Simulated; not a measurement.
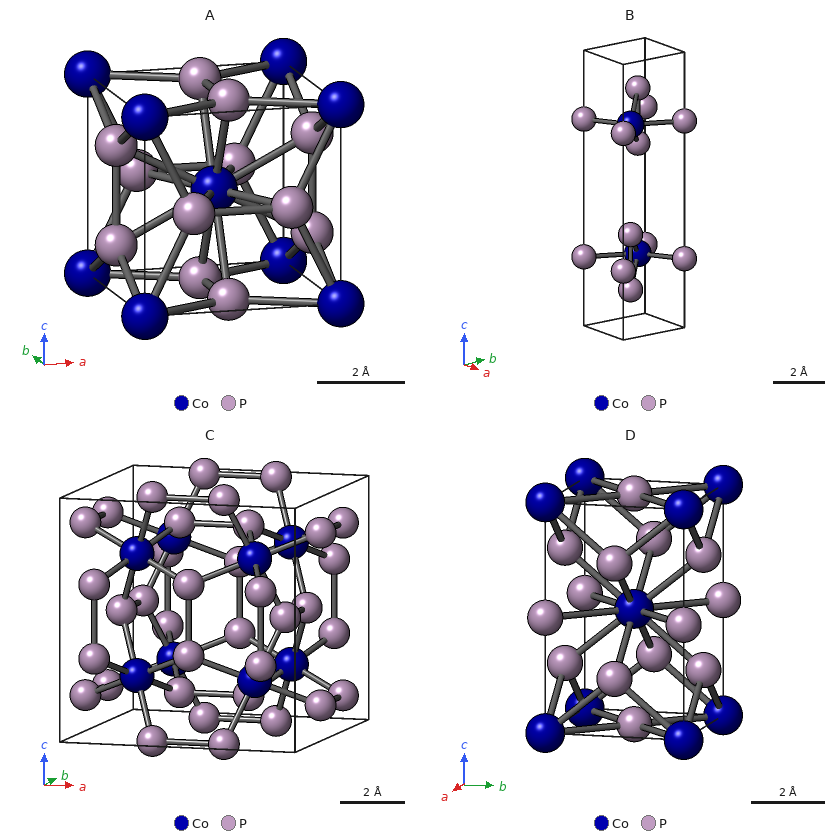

Four structures of CoP3, each relaxed to rest (conventional cells in solid outline, small ones repeated, each panel with its own scale). Method: DFT PBE, scalar-relativistic, plane waves, PAW, without spin polarisation (spin-restricted runs, not always the ground states).

**Name the structure in each panel.**

A: Cr₃Si (A15) type, Pm-3n; B: 8 atoms a cell on a primitive hexagonal lattice, P6_3/mmc; C: 32 atoms a cell on a body-centred cubic lattice, Im-3; D: 8 atoms a cell on a body-centred tetragonal lattice, I4/mmm.

**Which of these is lowest in energy, and how far above it do the others lie?**

C, then B (+753 meV/atom), D (+999 meV/atom) and A (+1060 meV/atom), energies at zero smearing.

**Collect the results in a table.**

| panel | structure | E − E(lowest) (meV/atom) | volume (Å³/atom) | gap (eV) |
| --- | --- | --- | --- | --- |
| C | Im-3 | 0 | 14.4 | metal |
| B | P6_3/mmc | 753 | 18.9 | metal |
| D | I4/mmm | 999 | 12.7 | metal |
| A | Pm-3n | 1060 | 13.2 | metal |

Some of these may be structure types tried for this composition rather than known phases, and the most stable form need not be among them. Gaps are taken on the k-mesh or band path of each run.

Run times: 4 timed runs behind this (PBE cell relaxation; inputs of 4 to 16 atoms) needed 35 s to 3.3 min of wall time each, on one thread of various AMD EPYC, Arm Neoverse and Intel Xeon processors. Launch command: `dft run input.yaml --threads 1 --pin off --max-ram 2560MiB --backend cpu --events-out ev --progress --plain --runs-dir out`. The hosts were shared, so the times are rough. The program was a development build.
